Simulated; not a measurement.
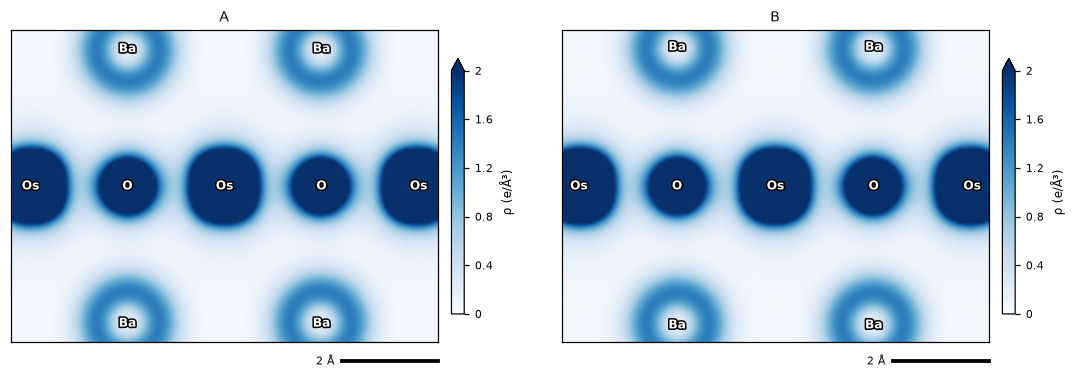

BaOsO$_{3}$. The valence electron density of two cells that differ in size, on the (101) plane of each (indices in the axes of the calculation cell), at one length scale and on one colour scale; one has 13.4 and the other 14.0 Å³ an atom.

These are results of an electronic-structure code, Kohn-Sham DFT of a periodic cell, PBE, built-in PAW, not measurements.

The density is the valence pseudo-density of a PAW calculation; it isn't the true density close to the nuclei.

### Which is the denser cell? Describe the effect of the change.

Panel A is the smaller cell, by 4 % in volume. From the larger cell to the smaller, Ba–O goes from 2.91 to 2.87 Å, and the density at its midpoint from 0.16 to 0.18 e/Å³; Os–O goes from 2.06 to 2.03 Å, and the density at its midpoint from 0.7 to 0.75 e/Å³; the pressure goes from −9 to −3.2 GPa.

Time and hardware: of two timed runs behind this (PBE single point; inputs of 5 atoms), the shorter took 1.6 s of wall time and the longer 1.7 s, on 2 threads of Arm Neoverse V2. The hosts were shared, so the times are rough. The program was a development build.
